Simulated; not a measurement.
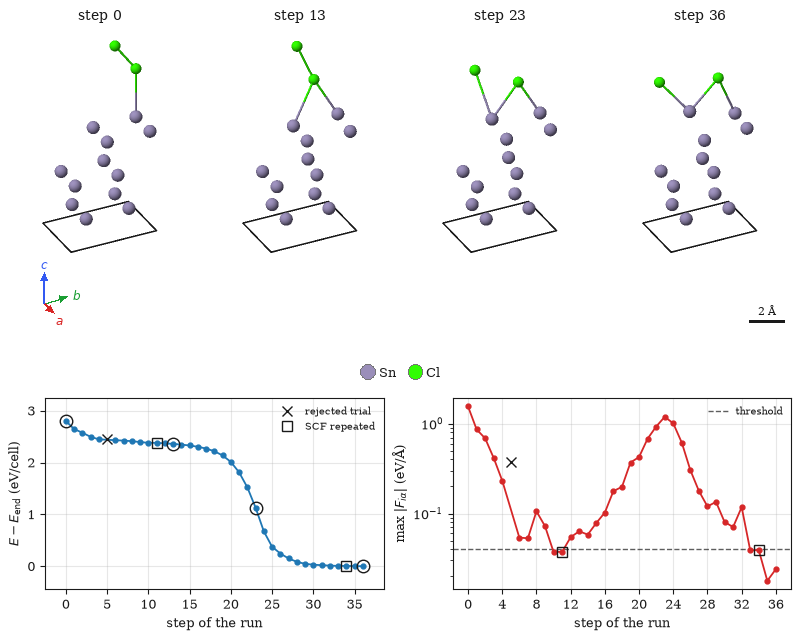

Frames of a constrained relaxation of a slab of composition Sn₆Cl (cut from the I4/mmm phase), marked on the history of the run. Style: ball-and-stick. Shown: the cell of the calculation, outlined in the plane, without the vacuum, slightly off an axis.

Case: 1 Cl2 a cell, tilted, over a top Sn site. The slab is the (1 0 1) face of Sn with Cl2 on it. 4 atoms are held fixed.

Computed with an electronic-structure code, DFT PBE+D3(BJ), scalar-relativistic, plane waves, PAW.

Input file:
```yaml
crystal:
  lattice:
    - [6.5132825556, 0.0, 0.0]
    - [-3.2566412778, 6.0107644543, 0.0]
    - [0.0, 0.0, 24.9862561057]
  atoms:
    - { symbol: Sn, position: [0.14677444, 0.2935488799, 0.3201760186] }
    - { symbol: Sn, position: [0.14677444, 0.7935488799, 0.3201760186] }
    - { symbol: Sn, position: [0.6467744399, 0.2935488799, 0.3201760186] }
    - { symbol: Sn, position: [0.6467744399, 0.7935488799, 0.3201760186] }
    - { symbol: Sn, position: [0.3060446926, 0.6120893852, 0.4214146249] }
    - { symbol: Sn, position: [0.3060446926, 0.1120893852, 0.4214146249] }
    - { symbol: Sn, position: [0.8060446926, 0.6120893852, 0.4214146249] }
    - { symbol: Sn, position: [0.8060446926, 0.1120893852, 0.4214146249] }
    - { symbol: Sn, position: [0.467179287, 0.9343585741, 0.522758374] }
    - { symbol: Sn, position: [0.467179287, 0.4343585741, 0.522758374] }
    - { symbol: Sn, position: [0.967179287, 0.9343585741, 0.522758374] }
    - { symbol: Sn, position: [0.967179287, 0.4343585741, 0.522758374] }
    - { symbol: Cl, position: [0.3790395315, 0.7180820566, 0.7001278839] }
    - { symbol: Cl, position: [0.467179287, 0.9343585741, 0.6396226208] }
basis:
  ecutwfc: 420
kpoints:
  mp_grid: { grid: [3, 3, 1] }
hamiltonian:
  xc: pbe
  dispersion: d3bj
scf:
  occupations: { method: gaussian, width: 0.1 }
output:
  forces: true
  eigenvalues: true
  write_density: true
  write_potential: true
  elf: true
  volumetric_format: npy
relax:
  adjacent_minimum: "off"
  f_tol: 0.04
  max_steps: 100
  constraints: [{ sites: [0, 1, 2, 3] }]
efield:
  axis: 3
  dipole_correction: true
  ramp_width: 0.04
```

Command:
```bash
dft run input.yaml --threads 4 --pin off --max-ram 10240MiB --backend cpu --events-out ev --progress --plain --runs-dir out
```

> What happens along the run?

The energy falls by 2.802 eV per cell of the calculation in 33 accepted moves (36 points after the start). The largest force component left free by the constraints goes from 1.6 to 0.024 eV/Å. The line search rejected the trial step at point 5 of the run, counted from 0. 2 steps only repeated the SCF at the same geometry. The forces were under the threshold at step 10 (counted from 0), but the run went on from there. Cl13 moves most: 4.11 Å at 66° to the normal (−c side). By element the largest moves are Cl 4.11 Å, Sn 0.96 Å. The cell doesn't change. Some distances before and after: Sn11–Cl13 6.469 → 3.011 Å, Sn10–Cl13 4.979 → 2.553 Å, Sn10–Cl14 4.496 → 2.626 Å, Cl13–Cl14 1.998 → 3.642 Å. New near contacts form, among them: Sn10–Cl13 (4.98 → 2.55 Å), Sn10–Cl14 (4.50 → 2.63 Å). Near contacts open, among them: Cl13–Cl14 (2.00 → 3.64 Å). Cost: 14 min on 4 threads of Arm Neoverse V2, on a shared host, peak memory 2.3 GiB. From step 0 to 13: Cl14 moves most (1.45 Å), energy −0.441 eV per cell of the calculation. From step 13 to 23: Cl13 moves most (1.91 Å), energy −1.230 eV per cell of the calculation. From step 23 to 36: Cl13 moves most (1.42 Å), energy −1.130 eV per cell of the calculation.

Limits of the set-up: the periodic images lie only 6.5 Å apart, so the values are limited by the cell's size.
